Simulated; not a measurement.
A series of calculations on TaS2

## 1. Relaxation

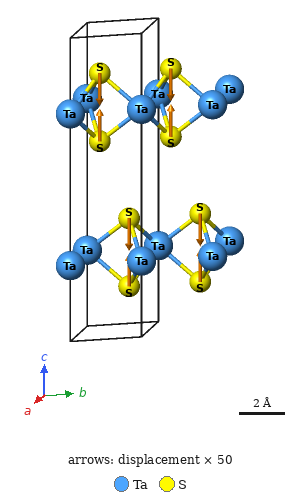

This is a relaxation of solid TaS2 (built on the TaS2-type type). The starting structure is drawn; orange arrows show the displacements (the part carried along by the change of the cell is left out), 50 times their true length.

A ball-and-stick model of the cell of the calculation, repeated 1 × 2 × 1 with one cell outlined, seen slightly off an axis.

Case: volume × 1.020.

The calculation used DFT PBE, scalar-relativistic, plane waves, PAW. Set-up: plane-wave cutoff 420 eV; k-point mesh 10 × 10 × 2; occupations gaussian; smearing width 0.05 eV; collinear spin; cell relaxed at fixed volume; force threshold 0.01 eV/Å; at most 40 steps.

Which element moves most?

Answer. Sulfur: up to 0.030 Å, against 0.000 Å for tantalum.

Describe the change and its energy.

Answer. Over 3 accepted moves (4 points after the start) the energy falls by 17.9 meV per cell of the calculation. Largest force component: 0.29 eV/Å at the start, 0.0015 eV/Å at the end. The pressure goes from −2.11 to −0.07 GPa. The SCF was repeated once at an unchanged geometry on a basis and grid sized afresh for the cell, which shifted the energy by 0.1 meV per cell of the calculation at most. The largest moves relative to the cell, 0.030 Å, are those of S atoms. Ta stays in place. The drawn cell changes at constant volume: a = b 3.364 → 3.343 Å (−0.6 %), c 14.062 → 14.238 Å (+1.3 %). Among the contacts that change: Ta–Ta 3.364 → 3.343 Å, S–Ta 2.499 → 2.483 Å. The space group stays P6_3/mmc (No. 194). Cost: 13 s on 4 threads of Intel(R) Xeon(R) 6975P-C (Granite Rapids), on a shared host, peak memory 0.62 GiB.

Limits of the set-up: without a dispersion correction the spacing of layers or molecules that only dispersion holds together is unreliable.

## 2. Relaxation

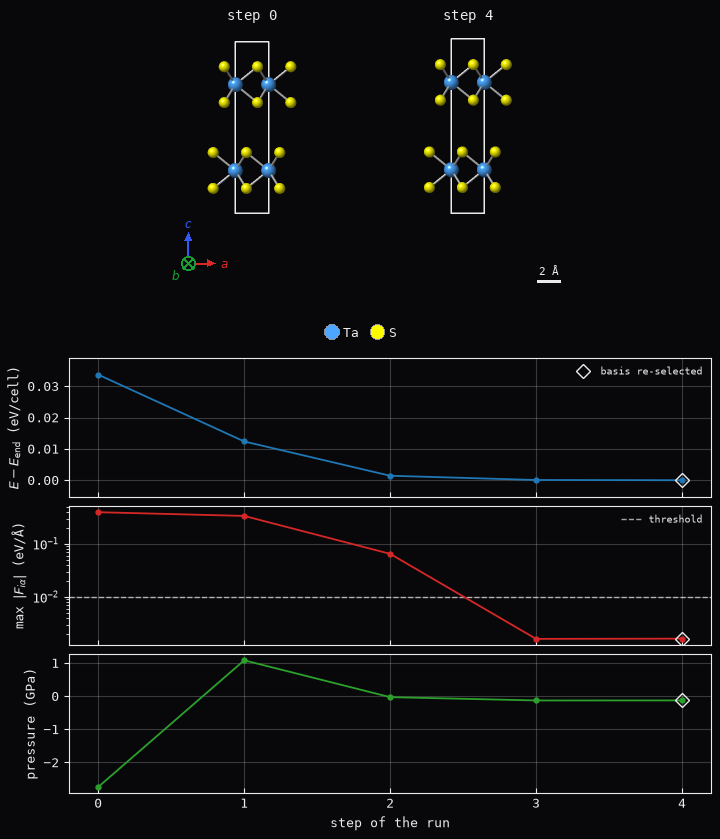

First and last geometry of a relaxation of crystalline TaS$_{2}$ (built on the TaS2-type type), with the history of the run. A ball-and-stick model of the cell of the calculation, seen along the b axis.

Case: volume × 1.100.

All numbers below come from DFT PBE, scalar-relativistic, plane waves, PAW. Settings: plane-wave cutoff 420 eV; k-point mesh 10 × 10 × 2; occupations gaussian; smearing width 0.05 eV; collinear spin; cell relaxed at fixed volume; force threshold 0.01 eV/Å; at most 40 steps.

> What do the curves and the structures tell?

It converged. The energy falls by 33.7 meV per cell of the calculation in 3 accepted moves (4 points after the start). Largest force component: 0.39 eV/Å at the start, 0.0016 eV/Å at the end. The pressure goes from −2.74 to −0.13 GPa. At 1 point the geometry stayed and the basis and grid were re-selected for the new cell (energy shift of 0.1 meV per cell of the calculation at most each time). The largest moves relative to the cell, 0.042 Å, are those of S atoms. Ta stays in place. The drawn cell changes at constant volume: a = b 3.373 → 3.344 Å (−0.9 %), c 15.081 → 15.345 Å (+1.8 %). Near-neighbour distances that change, for instance: Ta–Ta 3.373 → 3.344 Å, S–Ta 2.506 → 2.484 Å. The space group stays P6_3/mmc (No. 194).

```csv
step,"E − E(0), meV/atom","largest force component, eV/Å","pressure, GPa",note
0,0.00,0.3946,-2.74,
1,-3.55,0.3357,1.08,
2,-5.38,0.0648,-0.03,
3,-5.60,0.0016,-0.13,
4,-5.62,0.0016,-0.13,"same geometry, new basis"
```

Limits of the set-up: without a dispersion correction the spacing of layers or molecules that only dispersion holds together is unreliable.

## 3. Distortion

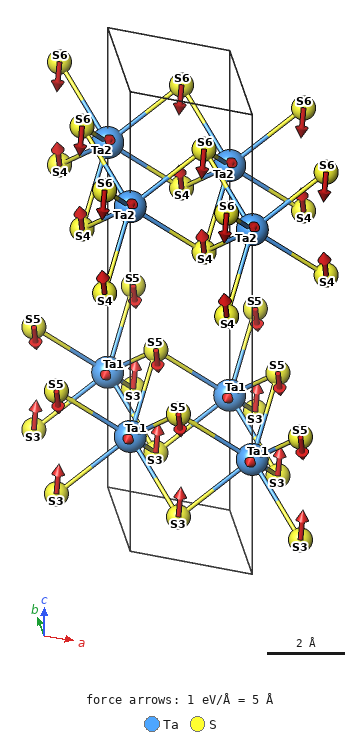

A changed version of crystalline TaS2 (built on the TaS2-type type), with the computed forces as red arrows. Besides, the cell is strained by +2.0 % along a and none across it (volume +2.0 %). The picture is a ball-and-stick view of the cell of the calculation, seen from a free direction.

These are results of DFT PBE, scalar-relativistic, plane waves, PAW, not measurements. Set-up: plane-wave cutoff 420 eV; k-point mesh 10 × 10 × 2; occupations gaussian; smearing width 0.05 eV; collinear spin.

Q: Where do the forces point?

A: The atoms keep their fractional coordinates. No relaxation follows. Energy change: +5.2 meV per atom. Pressure: 0.0 GPa before, −2.1 GPa after. The principal stresses (compression positive) are −1.2 GPa along c, −1.5 GPa along [1 2 0], −3.6 GPa along a. The largest forces, 0.17 eV/Å, act on S3, S4, S5 and S6; on S3 it points along [1 2 2]. The absolute magnetisation per cell goes from 0.74 to 0.72 μB (net moment 0.72 and 0.70 μB). Among the bonded contacts that change: S–Ta 2.483 → 2.483 to 2.506 Å. The space group (tolerance 0.01 Å) goes from P6_3/mmc (No. 194) to Cmcm (No. 63).

Limits of the set-up: without a dispersion correction the spacing of layers or molecules that only dispersion holds together is unreliable.
